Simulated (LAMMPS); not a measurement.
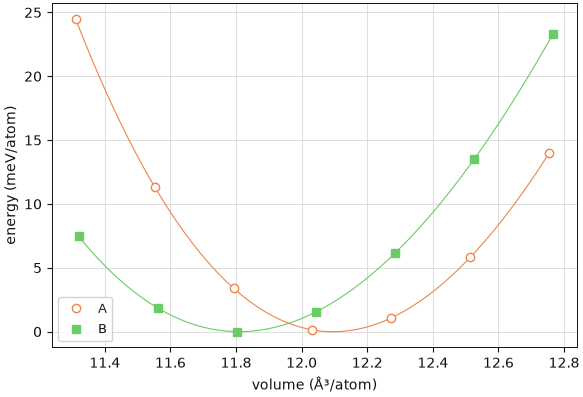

The figure compares two calculations of the energy against volume, each curve from its own zero. The first is for AlFe₃, space group Fm-3m (No. 225).

The cell holds 4 atoms.

Calculation (LAMMPS 22 Jul 2025 update 4): interatomic potential or force field; energies at scaled volumes of the given cell, shape and fractions fixed unless a setting frees them, counted from the fit's minimum, third-order Birch-Murnaghan fit.

- method: MEAM
- potentials: library.meam

In the second, Fe is replaced by Cu on all its sites, which gives AlCu₃ in the same structure.

Which of A and B is the second calculation, and what did the change do?

B. The equilibrium volume falls from 12.10 to 11.81 Å³/atom (−2.4 %) and the bulk modulus falls from 137 to 110 GPa (−20 %).

For both, limits of the calculation: cross terms by mixing rule.

V0 and the bulk modulus come from third-order Birch–Murnaghan fits.

Timing: of two timed runs behind this, the shorter took 0.09 s of wall time and the longer 0.1 s, on one thread of Arm Neoverse V1. Launch command: `lmp -in in.lammps -log none -nocite`. The hosts were shared, so the times are rough.
